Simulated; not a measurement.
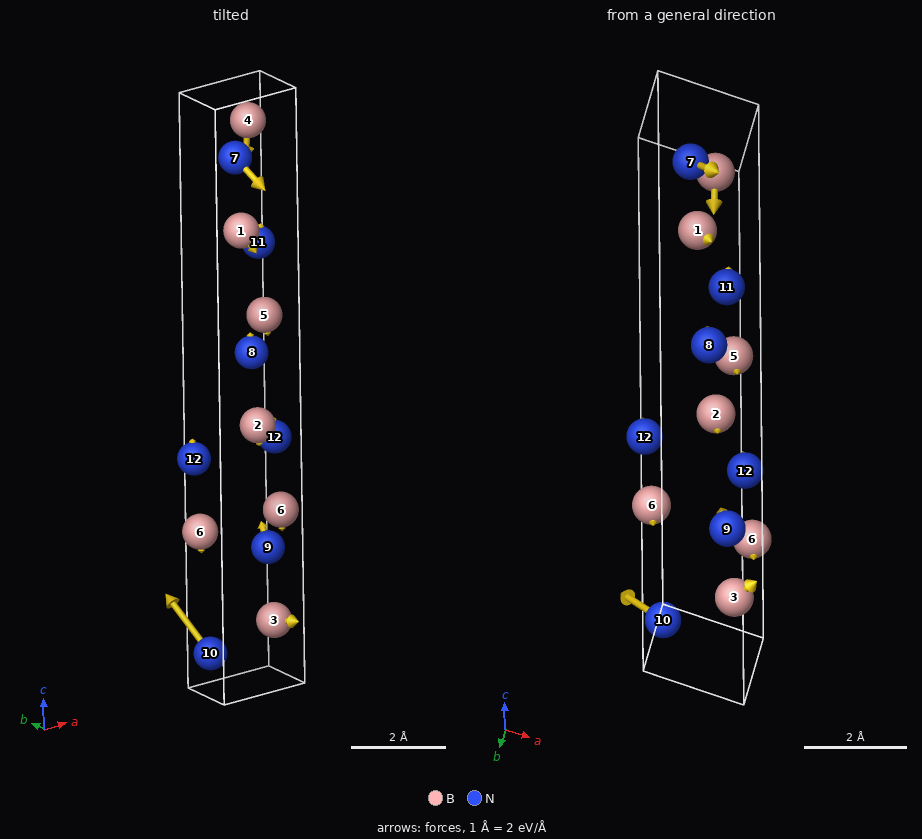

Spheres-only drawing of the structure, looking slightly off an axis and from a general direction. The wireframe shows the cell (the run's own, in a reduced setting). The arrows are the computed forces on the atoms.

System: BN. Level of theory and settings: DFT PBE, scalar-relativistic, plane waves, PAW, a basis cut at 420 eV, k-points about 0.29 Å⁻¹ apart, Gaussian smearing of 0.05 eV, no spin polarisation.

Has this structure been optimised to equilibrium?

No. The atoms still feel forces of up to about 2.7 eV/Å, far above a usual threshold of 0.01 to 0.03 eV/Å.

Which atom is furthest from force balance?

N10, about 2.7 eV/Å.

Provenance: a structure listed in the Materials Project. The cell was then strained or its atoms displaced on purpose. It went into a calculation with the program.

Cost: the PBE single point behind this (12 atoms in its input) took 6.6 s of wall time on 2 threads of Arm Neoverse V2, with a peak memory of 0.37 GiB. The host was shared with other jobs. The program was a development build.
